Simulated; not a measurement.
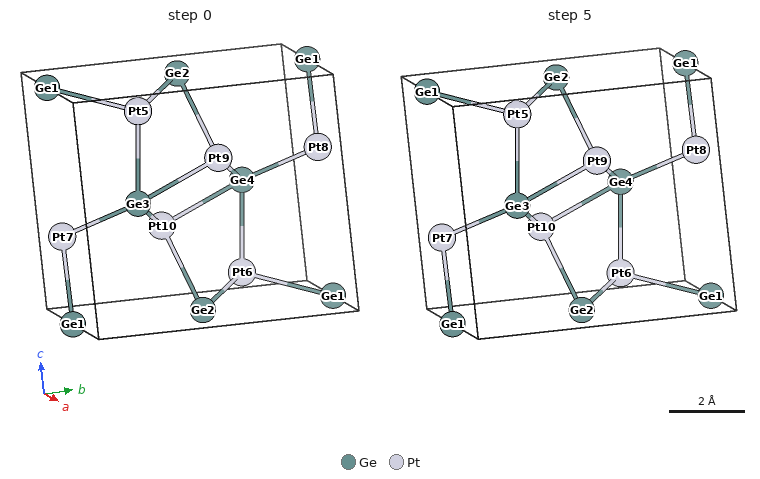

The structure of crystalline Ge₂Pt₃ (set up in P2_1/m) before (left) and after (right) a relaxation, at one scale.

A ball-and-stick model of the cell of the calculation, seen slightly off an axis.

All numbers below come from an electronic-structure code, DFT LDA, scalar-relativistic, plane waves, PAW. Set-up: plane-wave cutoff 420 eV; k-point mesh 10 × 6 × 6; occupations gaussian; smearing width 0.1 eV; no spin polarisation; cell and atoms relaxed; force threshold 0.005 eV/Å; at most 80 steps.

Q: Summarise the run.

A: Over 4 accepted moves (5 points after the start) the energy falls by 12.5 meV per atom. Largest force component: 0.11 eV/Å at the start, 0.0029 eV/Å at the end. Pressure: −6.74 GPa at the start and 0.01 GPa at the end. At 1 point the geometry stayed and the basis and grid were re-selected for the new cell (energy shift of 0.2 meV per atom at most each time). The largest moves relative to the cell, 0.010 Å, are those of Pt5 and Pt6. Pt6 goes roughly along −c. Largest moves by element: Pt 0.010 Å, Ge 0.003 Å. The drawn cell changes as follows: a 3.494 → 3.458 Å (−1.0 %), b 7.585 → 7.531 Å (−0.7 %), c 6.364 → 6.257 Å (−1.7 %), β 105.8° → 106.0°; the volume changes by −3.5 %. Some distances before and after: Ge1–Pt7 2.666 → 2.631 Å, Ge3–Pt10 2.559 → 2.529 Å, Ge1–Pt5 2.613 → 2.589 Å. Within 0.06 Å the space group is Cmcm at the start and Cmcm at the end; at a tighter tolerance it can be lower.

Timing: the LDA cell relaxation behind this (10 atoms in its input) took 2.2 min of wall time on 4 threads of virtual AMD Turin (Zen 5), with a peak memory of 1.7 GiB. The command was `dft run input.yaml --threads 4 --pin off --max-ram 12288MiB --backend cpu --events-out ev --progress --plain --runs-dir out`. The host was shared with other jobs. The program was a development build.
